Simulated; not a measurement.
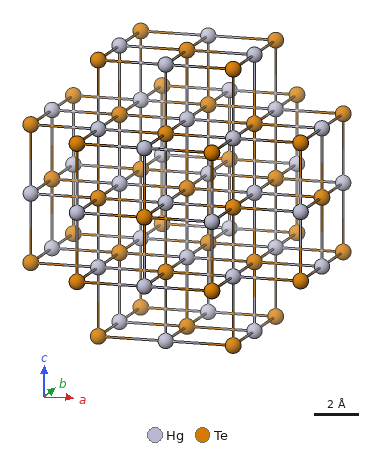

Starting structure of a crystal of HgTe (set up in Fm-3m). A ball-and-stick model of the conventional cell (4 times the calculation's cell), seen slightly off an axis. Lengths and directions refer to the drawn axes.

The run lets cell and atoms move, from a stretched start.

All numbers below come from Kohn-Sham DFT of a periodic cell, HSE06 with D3(BJ), built-in PAW.

Input file:
```yaml
crystal:
  lattice:
    - [0.0, 3.2218469041, 3.2218469041]
    - [3.2218469041, 0.0, 3.2218469041]
    - [3.2218469041, 3.2218469041, 0.0]
  atoms:
    - { symbol: Hg, position_ang: [0.0, 0.0, 0.0] }
    - { symbol: Te, position_ang: [3.221846904, 3.221846904, 3.221846904] }
hamiltonian:
  xc: hse06
  pseudopotentials: { kind: paw }
  dispersion: d3bj
kpoints:
  mp_grid: { grid: [4, 4, 4] }
scf:
  occupations: { method: cold, width: 0.05 }
output:
  forces: true
  stress: true
relax:
  f_tol: 0.01
  max_steps: 40
  cell: { stress_tol: 0.05 }
```

Run as
```bash
dft run input.yaml --threads 1 --pin off --max-ram 2560MiB --backend cpu --events-out ev --progress --plain --runs-dir out
```

The structure:
```xyz
2
Lattice="0.0000 3.2218 3.2218 3.2218 0.0000 3.2218 3.2218 3.2218 0.0000" Properties=species:S:1:pos:R:3 pbc="T T T"
Hg    0.0000    0.0000    0.0000
Te    3.2218    3.2218    3.2218
```

What does the optimiser find from here?

After 4 accepted moves (5 points after the start) the energy has fallen by 188 meV per atom. All forces vanish by symmetry, so only the cell relaxes. Pressure: −7.62 GPa at the start and −0.05 GPa at the end. The SCF was repeated once at an unchanged geometry on a basis and grid sized afresh for the cell, which shifted the energy by 2.1 meV per atom at most. No atom moves by more than 0.005 Å relative to the cell. The volume changes by −19.0 %, with a = b = c 6.444 → 6.007 Å (−6.8 %). Some distances before and after: Hg–Te 3.222 → 3.004 Å. The space group stays Fm-3m (No. 225). The run took 110 s on 1 thread of Intel(R) Xeon(R) CPU @ 2.60GHz (Ice Lake), on a shared host, peak memory 0.97 GiB.

After the run, drawn alike:

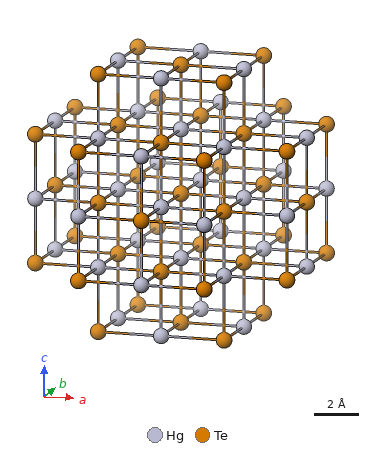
